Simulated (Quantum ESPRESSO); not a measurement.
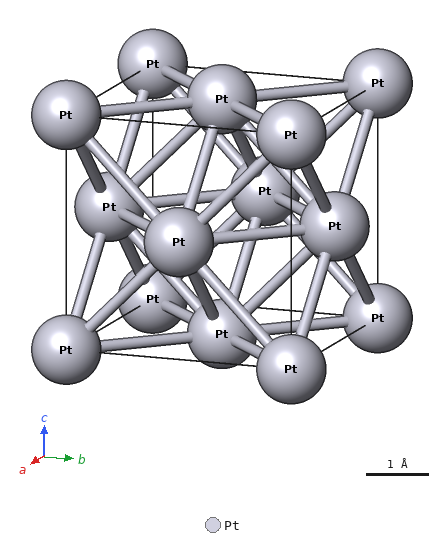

The structure (ball-and-stick view of the cell 4 times as large as that of the calculation, set on its symmetry axes, seen slightly off an axis). An atom can appear more than once, as a periodic image. Near neighbours in the periodic cell (some may lie outside the picture): Pt has 12 Pt at 2.77 Å.

**Projected density-of-states run of Pt (part 1 of 4)**

System: Pt (Fm-3m, 1 atom in the cell).
Method: Kohn-Sham DFT of a periodic cell, PBE with D3, spin-orbit coupling, PseudoDojo 0.4 FR PBEsol stringent (Quantum ESPRESSO 7.5).

The structure derives from an entry of the Crystallography Open Database.

**Input file**
```
&CONTROL
  calculation = 'scf'
  prefix = 'pwscf'
  outdir = './tmp'
  pseudo_dir = './pseudo'
  tprnfor = .true.
  tstress = .true.
  disk_io = 'low'
/
&SYSTEM
  ibrav = 0
  A = 2.77313137
  nat = 1
  ntyp = 1
  ecutwfc = 84
  nbnd = 36
  input_dft = 'pbe'
  occupations = 'smearing'
  smearing = 'fd'
  degauss = 0.00734986
  noncolin = .true.
  lspinorb = .true.
  starting_magnetization(1) = 0.0184
  angle1(1) = 56.18
  angle2(1) = -62.22
  vdw_corr = 'grimme-d3'
  dftd3_version = 3
/
&ELECTRONS
  conv_thr = 2d-10
  electron_maxstep = 120
  mixing_beta = 0.3
/
ATOMIC_SPECIES
Pt   195.0840 Pt.upf
CELL_PARAMETERS alat
   0.0000000000    0.7071067823    0.7071067823
   0.7071067823    0.0000000000    0.7071067823
   0.7071067823    0.7071067823    0.0000000000
ATOMIC_POSITIONS alat
Pt     0.0000000000    0.0000000000    0.0000000000
K_POINTS automatic
5 5 5 0 0 0
```

**File pp_density.in**
```
&INPUTPP
  prefix = 'pwscf'
  outdir = './tmp'
  filplot = 'density.dat'
  plot_num = 0
/
&PLOT
  nfile = 1
  filepp(1) = 'density.dat'
  iflag = 3
  output_format = 6
  fileout = 'density.cube'
/
```

**File pp_potential.in**
```
&INPUTPP
  prefix = 'pwscf'
  outdir = './tmp'
  filplot = 'potential.dat'
  plot_num = 11
/
&PLOT
  nfile = 1
  filepp(1) = 'potential.dat'
  iflag = 3
  output_format = 6
  fileout = 'potential.cube'
/
```

**File nscf.in**
```
&CONTROL
  calculation = 'nscf'
  prefix = 'pwscf'
  outdir = './tmp'
  pseudo_dir = './pseudo'
  disk_io = 'low'
/
&SYSTEM
  ibrav = 0
  A = 2.77313137
  nat = 1
  ntyp = 1
  ecutwfc = 84
  nbnd = 36
  input_dft = 'pbe'
  occupations = 'tetrahedra_opt'
  noncolin = .true.
  lspinorb = .true.
  starting_magnetization(1) = 0.0184
  angle1(1) = 56.18
  angle2(1) = -62.22
  vdw_corr = 'grimme-d3'
  dftd3_version = 3
/
&ELECTRONS
  conv_thr = 1d-08
  electron_maxstep = 120
  mixing_beta = 0.3
/
ATOMIC_SPECIES
Pt   195.0840 Pt.upf
CELL_PARAMETERS alat
   0.0000000000    0.7071067823    0.7071067823
   0.7071067823    0.0000000000    0.7071067823
   0.7071067823    0.7071067823    0.0000000000
ATOMIC_POSITIONS alat
Pt     0.0000000000    0.0000000000    0.0000000000
K_POINTS automatic
8 8 8 0 0 0
```

**File projwfc.in**
```
&PROJWFC
  prefix = 'pwscf'
  outdir = './tmp'
  filpdos = 'p'
  Emin = 9
  Emax = 34
  DeltaE = 0.05
/
```

Hardware: 1 thread of AMD EPYC (Zen 3), 24 GiB of memory available, shared host.

Launched with:
```bash
OMP_NUM_THREADS=1 pw.x -in pw.in > pw.out
OMP_NUM_THREADS=1 pp.x -in pp_density.in > pp_density.out
OMP_NUM_THREADS=1 pp.x -in pp_potential.in > pp_potential.out
OMP_NUM_THREADS=1 pw.x -in nscf.in > nscf.out
OMP_NUM_THREADS=1 projwfc.x -in projwfc.in > projwfc.out
```

**What the program printed**
```
This program is part of the open-source Quantum ESPRESSO suite
     for quantum simulation of materials; please cite
         "P. Giannozzi et al., J. Phys.:Condens. Matter 21 395502 (2009);
         "P. Giannozzi et al., J. Phys.:Condens. Matter 29 465901 (2017);
         "P. Giannozzi et al., J. Chem. Phys. 152 154105 (2020);
          URL
     in publications or presentations arising from this work. More details at

     IMPORTANT: XC functional enforced from input :
     Exchange-correlation= PBE
                           (   1   4   3   4   0   0   0)
     Any further DFT definition will be discarded
     Please, verify this is what you really want

     Fixed quantization axis for GGA:     0.387213   -0.735036    0.556586
     Message from routine setup:
     using ibrav=0 with symmetry is DISCOURAGED, use correct ibrav instead

     G-vector sticks info
     --------------------
     sticks:   dense  smooth     PW     G-vecs:    dense   smooth      PW
     Sum         649     649    199                10657    10657    1807

     Using Slab Decomposition

     bravais-lattice index     =            0
     lattice parameter (alat)  =       5.2405  a.u.
     unit-cell volume          =     101.7637 (a.u.)^3
     number of atoms/cell      =            1
     number of atomic types    =            1
     number of electrons       =        18.00
     number of Kohn-Sham states=           36
     kinetic-energy cutoff     =      84.0000  Ry
     charge density cutoff     =     336.0000  Ry
     scf convergence threshold =      2.0E-10
     mixing beta               =       0.3000
     number of iterations used =            8  plain     mixing
     Exchange-correlation= PBE
                           (   1   4   3   4   0   0   0)
     Noncollinear calculation with spin-orbit

     celldm(1)=   5.240459  celldm(2)=   0.000000  celldm(3)=   0.000000
     celldm(4)=   0.000000  celldm(5)=   0.000000  celldm(6)=   0.000000

     crystal axes: (cart. coord. in units of alat)
               a(1) = (   0.000000   0.707107   0.707107 )
               a(2) = (   0.707107   0.000000   0.707107 )
               a(3) = (   0.707107   0.707107   0.000000 )

     reciprocal axes: (cart. coord. in units 2 pi/alat)
               b(1) = ( -0.707107  0.707107  0.707107 )
               b(2) = (  0.707107 -0.707107  0.707107 )
               b(3) = (  0.707107  0.707107 -0.707107 )

     PseudoPot. # 1 for Pt read from file:
     Pt.upf
     Pseudo is Norm-conserving + core correction, Zval = 18.0
     Generated using ONCVPSP code by D. R. Hamann
     Using radial grid of 1358 points, 14 beta functions with:
                l(1) =   0
                l(2) =   0
                l(3) =   1
                l(4) =   1
                l(5) =   1
                l(6) =   1
                l(7) =   2
                l(8) =   2
                l(9) =   2
               l(10) =   2
               l(11) =   3
               l(12) =   3
               l(13) =   3
               l(14) =   3

     atomic species   valence    mass     pseudopotential
     Pt               18.00   195.08400     Pt( 1.00)

      2 Sym. Ops., with inversion, found

   Cartesian axes

     site n.     atom                  positions (alat units)
         1        Pt     tau(   1) = (   0.0000000   0.0000000   0.0000000  )

     --------------------------------------------
     DFT-D3 Dispersion Correction (3-body terms):
     --------------------------------------------
       Reference C6 values for interpolation:

         atom   Coordination number   C6
         Pt         0.000           782.29
         Pt         1.919           692.72
         Pt         6.667           673.75

       Values used:

         atom   Coordination number  R0_AB[au]  C6      C8
         Pt         9.504            3.168    673.75  70061.90

         Molecular C6 ( Ry / a.u.^6 ) =       673.75

     number of k points=    63  Fermi-Dirac smearing, width (Ry)=  0.0073
                       cart. coord. in units 2pi/alat
        k(    1) = (   0.0000000   0.0000000   0.0000000), wk =   0.0080000
        k(    2) = (   0.1414214   0.1414214  -0.1414214), wk =   0.0160000
        k(    3) = (   0.2828427   0.2828427  -0.2828427), wk =   0.0160000
        k(    4) = (   0.2828427   0.0000000  -0.0000000), wk =   0.0160000
        k(    5) = (   0.4242641   0.1414214  -0.1414214), wk =   0.0160000
        k(    6) = (  -0.1414214  -0.4242641   0.4242641), wk =   0.0160000
        k(    7) = (   0.0000000  -0.2828427   0.2828427), wk =   0.0160000
        k(    8) = (   0.5656854   0.0000000  -0.0000000), wk =   0.0160000
        k(    9) = (  -0.0000000  -0.5656854   0.5656854), wk =   0.0160000
        k(   10) = (  -0.1414214  -0.4242641   0.7071068), wk =   0.0160000
        k(   11) = (  -0.1414214   0.1414214   0.1414214), wk =   0.0160000
        k(   12) = (   0.1414214  -0.1414214   0.1414214), wk =   0.0160000
        k(   13) = (   0.1414214   0.1414214   0.1414214), wk =   0.0160000
        k(   14) = (  -0.2828427   0.2828427   0.2828427), wk =   0.0160000
        k(   15) = (   0.2828427  -0.2828427   0.2828427), wk =   0.0160000
        k(   16) = (   0.2828427   0.2828427   0.2828427), wk =   0.0160000
        k(   17) = (  -0.0000000   0.2828427   0.0000000), wk =   0.0160000
        k(   18) = (   0.0000000  -0.0000000   0.2828427), wk =   0.0160000
        k(   19) = (  -0.4242641   0.1414214   0.1414214), wk =   0.0160000
        k(   20) = (   0.4242641  -0.1414214   0.1414214), wk =   0.0160000
        k(   21) = (   0.1414214   0.4242641   0.1414214), wk =   0.0160000
        k(   22) = (  -0.1414214  -0.4242641   0.1414214), wk =   0.0160000
        k(   23) = (   0.1414214  -0.4242641  -0.1414214), wk =   0.0160000
        k(   24) = (  -0.1414214   0.4242641  -0.1414214), wk =   0.0160000
        k(   25) = (  -0.1414214  -0.1414214   0.4242641), wk =   0.0160000
        k(   26) = (   0.1414214  -0.1414214  -0.4242641), wk =   0.0160000
        k(   27) = (  -0.1414214   0.1414214  -0.4242641), wk =   0.0160000
        k(   28) = (   0.1414214   0.1414214   0.4242641), wk =   0.0160000
        k(   29) = (   0.4242641   0.1414214   0.1414214), wk =   0.0160000
        k(   30) = (   0.1414214  -0.4242641  -0.4242641), wk =   0.0160000
        k(   31) = (  -0.1414214   0.4242641  -0.4242641), wk =   0.0160000
        k(   32) = (  -0.4242641  -0.1414214  -0.4242641), wk =   0.0160000
        k(   33) = (   0.4242641   0.1414214  -0.4242641), wk =   0.0160000
        k(   34) = (  -0.4242641   0.1414214   0.4242641), wk =   0.0160000
        k(   35) = (   0.4242641  -0.1414214   0.4242641), wk =   0.0160000
        k(   36) = (   0.4242641   0.4242641  -0.1414214), wk =   0.0160000
        k(   37) = (  -0.4242641   0.4242641   0.1414214), wk =   0.0160000
        k(   38) = (   0.4242641  -0.4242641   0.1414214), wk =   0.0160000
        k(   39) = (  -0.4242641  -0.4242641  -0.1414214), wk =   0.0160000
        k(   40) = (  -0.1414214  -0.4242641  -0.4242641), wk =   0.0160000
        k(   41) = (  -0.0000000  -0.2828427  -0.2828427), wk =   0.0160000
        k(   42) = (  -0.2828427   0.0000000  -0.2828427), wk =   0.0160000
        k(   43) = (   0.2828427  -0.0000000  -0.2828427), wk =   0.0160000
        k(   44) = (   0.2828427   0.2828427   0.0000000), wk =   0.0160000
        k(   45) = (  -0.2828427   0.2828427  -0.0000000), wk =   0.0160000
        k(   46) = (  -0.0000000   0.5656854   0.0000000), wk =   0.0160000
        k(   47) = (   0.0000000  -0.0000000   0.5656854), wk =   0.0160000
        k(   48) = (   0.0000000  -0.5656854  -0.5656854), wk =   0.0160000
        k(   49) = (  -0.5656854   0.0000000  -0.5656854), wk =   0.0160000
        k(   50) = (   0.5656854  -0.0000000  -0.5656854), wk =   0.0160000
        k(   51) = (   0.5656854   0.5656854   0.0000000), wk =   0.0160000
        k(   52) = (  -0.5656854   0.5656854  -0.0000000), wk =   0.0160000
        k(   53) = (   0.1414214  -0.4242641  -0.7071068), wk =   0.0160000
        k(   54) = (  -0.4242641  -0.1414214  -0.7071068), wk =   0.0160000
        k(   55) = (  -0.4242641   0.1414214   0.7071068), wk =   0.0160000
        k(   56) = (   0.7071068   0.4242641  -0.1414214), wk =   0.0160000
        k(   57) = (  -0.7071068   0.4242641   0.1414214), wk =   0.0160000
        k(   58) = (   0.1414214   0.7071068  -0.4242641), wk =   0.0160000
        k(   59) = (   0.1414214  -0.7071068   0.4242641), wk =   0.0160000
        k(   60) = (  -0.4242641   0.7071068  -0.1414214), wk =   0.0160000
        k(   61) = (  -0.4242641  -0.7071068   0.1414214), wk =   0.0160000
        k(   62) = (   0.7071068  -0.1414214  -0.4242641), wk =   0.0160000
        k(   63) = (  -0.7071068   0.1414214  -0.4242641), wk =   0.0160000

     Dense  grid:    10657 G-vectors     FFT dimensions: (  32,  32,  32)

     Generating pointlists ...
     new r_m :   0.4125 (alat units)  2.1617 (a.u.) for type    1

     Initial potential from superposition of free atoms

     starting charge      17.9999, renormalised to      18.0000

 ==============================================================================
     atom number    1 relative position :    0.0000   0.0000   0.0000
     charge :    16.283568  (integrated on a sphere of radius 0.413)
     magnetization :          0.116016   -0.220230    0.166763
     magnetization/charge:    0.007125   -0.013525    0.010241
     polar coord.: r, theta, phi [deg] :     0.299618   56.180000  -62.220000

 ==============================================================================
     Starting wfcs are   20 randomized atomic wfcs +   16 random wfcs

     Self-consistent Calculation

     iteration #  1     ecut=    84.00 Ry     beta= 0.30
     Davidson diagonalization with overlap
     ethr =  1.00E-02,  avg # of iterations =  7.1

     Threshold (ethr) on eigenvalues was too large:
     Diagonalizing with lowered threshold

     Davidson diagonalization with overlap
     ethr =  3.68E-04,  avg # of iterations =  2.5

     total energy              =    -261.92668417 Ry
     estimated scf accuracy    <       0.06621779 Ry

     total magnetization       =     0.08    -0.15     0.11 Bohr mag/cell
     absolute magnetization    =     0.20 Bohr mag/cell

     iteration #  2     ecut=    84.00 Ry     beta= 0.30
     Davidson diagonalization with overlap
     ethr =  3.68E-04,  avg # of iterations =  1.2

     total energy              =    -261.92795633 Ry
     estimated scf accuracy    <       0.01044692 Ry

     total magnetization       =     0.07    -0.13     0.10 Bohr mag/cell
     absolute magnetization    =     0.18 Bohr mag/cell

     iteration #  3     ecut=    84.00 Ry     beta= 0.30
     Davidson diagonalization with overlap
     ethr =  5.80E-05,  avg # of iterations =  3.3

     total energy              =    -261.92915388 Ry
     estimated scf accuracy    <       0.00102555 Ry

     total magnetization       =     0.06    -0.11     0.08 Bohr mag/cell
     absolute magnetization    =     0.15 Bohr mag/cell

     iteration #  4     ecut=    84.00 Ry     beta= 0.30
     Davidson diagonalization with overlap
     ethr =  5.70E-06,  avg # of iterations =  4.6

     total energy              =    -261.92924580 Ry
     estimated scf accuracy    <       0.00010141 Ry

     total magnetization       =     0.04    -0.08     0.06 Bohr mag/cell
     absolute magnetization    =     0.11 Bohr mag/cell

     iteration #  5     ecut=    84.00 Ry     beta= 0.30
     Davidson diagonalization with overlap
     ethr =  5.63E-07,  avg # of iterations =  2.2

     total energy              =    -261.92929313 Ry
     estimated scf accuracy    <       0.00003601 Ry

     total magnetization       =     0.04    -0.07     0.05 Bohr mag/cell
     absolute magnetization    =     0.10 Bohr mag/cell

     iteration #  6     ecut=    84.00 Ry     beta= 0.30
     Davidson diagonalization with overlap
     ethr =  2.00E-07,  avg # of iterations =  1.2

     total energy              =    -261.92933139 Ry
     estimated scf accuracy    <       0.00001597 Ry

     total magnetization       =     0.02    -0.04     0.03 Bohr mag/cell
     absolute magnetization    =     0.05 Bohr mag/cell

     iteration #  7     ecut=    84.00 Ry     beta= 0.30
     Davidson diagonalization with overlap
     ethr =  8.87E-08,  avg # of iterations =  2.0

     total energy              =    -261.92933979 Ry
     estimated scf accuracy    <       0.00000755 Ry

     total magnetization       =     0.01    -0.02     0.01 Bohr mag/cell
     absolute magnetization    =     0.03 Bohr mag/cell

     iteration #  8     ecut=    84.00 Ry     beta= 0.30
     Davidson diagonalization with overlap
     ethr =  4.20E-08,  avg # of iterations =  2.0

     total energy              =    -261.92935349 Ry
     estimated scf accuracy    <       0.00000017 Ry

     total magnetization       =     0.00    -0.00     0.00 Bohr mag/cell
     absolute magnetization    =     0.00 Bohr mag/cell

     iteration #  9     ecut=    84.00 Ry     beta= 0.30
     Davidson diagonalization with overlap
     ethr =  9.69E-10,  avg # of iterations =  2.0

     total energy              =    -261.92935356 Ry
     estimated scf accuracy    <       0.00000001 Ry

     total magnetization       =     0.00    -0.00     0.00 Bohr mag/cell
     absolute magnetization    =     0.00 Bohr mag/cell

     iteration # 10     ecut=    84.00 Ry     beta= 0.30
     Davidson diagonalization with overlap
     ethr =  7.03E-11,  avg # of iterations =  2.0

     total energy              =    -261.92935357 Ry
     estimated scf accuracy    <          5.3E-09 Ry

     total magnetization       =     0.00     0.00     0.00 Bohr mag/cell
     absolute magnetization    =     0.00 Bohr mag/cell

     iteration # 11     ecut=    84.00 Ry     beta= 0.30
     Davidson diagonalization with overlap
     ethr =  2.93E-11,  avg # of iterations =  2.0

     total energy              =    -261.92935357 Ry
     estimated scf accuracy    <          1.3E-09 Ry

     total magnetization       =     0.00     0.00     0.00 Bohr mag/cell
     absolute magnetization    =     0.00 Bohr mag/cell

     iteration # 12     ecut=    84.00 Ry     beta= 0.30
     Davidson diagonalization with overlap
     ethr =  7.18E-12,  avg # of iterations =  1.0

     total energy              =    -261.92935357 Ry
     estimated scf accuracy    <          1.2E-09 Ry

     total magnetization       =     0.00     0.00     0.00 Bohr mag/cell
     absolute magnetization    =     0.00 Bohr mag/cell

     iteration # 13     ecut=    84.00 Ry     beta= 0.30
     Davidson diagonalization with overlap
     ethr =  6.40E-12,  avg # of iterations =  2.0

     total energy              =    -261.92935357 Ry
     estimated scf accuracy    <          9.4E-10 Ry

     total magnetization       =     0.00     0.00     0.00 Bohr mag/cell
     absolute magnetization    =     0.00 Bohr mag/cell

     iteration # 14     ecut=    84.00 Ry     beta= 0.30
     Davidson diagonalization with overlap
     ethr =  5.23E-12,  avg # of iterations =  2.0

     total energy              =    -261.92935357 Ry
     estimated scf accuracy    <          9.2E-10 Ry

     total magnetization       =     0.00     0.00     0.00 Bohr mag/cell
     absolute magnetization    =     0.00 Bohr mag/cell

     iteration # 15     ecut=    84.00 Ry     beta= 0.30
     Davidson diagonalization with overlap
     ethr =  5.09E-12,  avg # of iterations =  2.0

     total energy              =    -261.92935358 Ry
     estimated scf accuracy    <          1.0E-09 Ry

     total magnetization       =     0.00     0.00     0.00 Bohr mag/cell
     absolute magnetization    =     0.00 Bohr mag/cell

     iteration # 16     ecut=    84.00 Ry     beta= 0.30
     Davidson diagonalization with overlap
     ethr =  5.09E-12,  avg # of iterations =  2.0

     total energy              =    -261.92935358 Ry
     estimated scf accuracy    <          9.5E-10 Ry

     total magnetization       =     0.00     0.00     0.00 Bohr mag/cell
     absolute magnetization    =     0.00 Bohr mag/cell

     iteration # 17     ecut=    84.00 Ry     beta= 0.30
     Davidson diagonalization with overlap
     ethr =  5.09E-12,  avg # of iterations =  2.0

     total energy              =    -261.92935358 Ry
     estimated scf accuracy    <          7.6E-10 Ry

     total magnetization       =     0.00     0.00     0.00 Bohr mag/cell
     absolute magnetization    =     0.00 Bohr mag/cell

     iteration # 18     ecut=    84.00 Ry     beta= 0.30
     Davidson diagonalization with overlap
     ethr =  4.20E-12,  avg # of iterations =  2.0

     total energy              =    -261.92935358 Ry
     estimated scf accuracy    <          9.7E-10 Ry

     total magnetization       =     0.00     0.00     0.00 Bohr mag/cell
     absolute magnetization    =     0.00 Bohr mag/cell

     iteration # 19     ecut=    84.00 Ry     beta= 0.30
     Davidson diagonalization with overlap
     ethr =  4.20E-12,  avg # of iterations =  2.0

     total energy              =    -261.92935358 Ry
     estimated scf accuracy    <          3.5E-10 Ry

     total magnetization       =     0.00     0.00     0.00 Bohr mag/cell
     absolute magnetization    =     0.00 Bohr mag/cell

     iteration # 20     ecut=    84.00 Ry     beta= 0.30
     Davidson diagonalization with overlap
     ethr =  1.95E-12,  avg # of iterations =  2.0

     total energy              =    -261.92935358 Ry
     estimated scf accuracy    <          1.4E-09 Ry
```

The Quantum ESPRESSO run behind this took 7.1 min of wall time on one thread of AMD EPYC 7B13 (Zen 3). The machine was shared with other jobs.
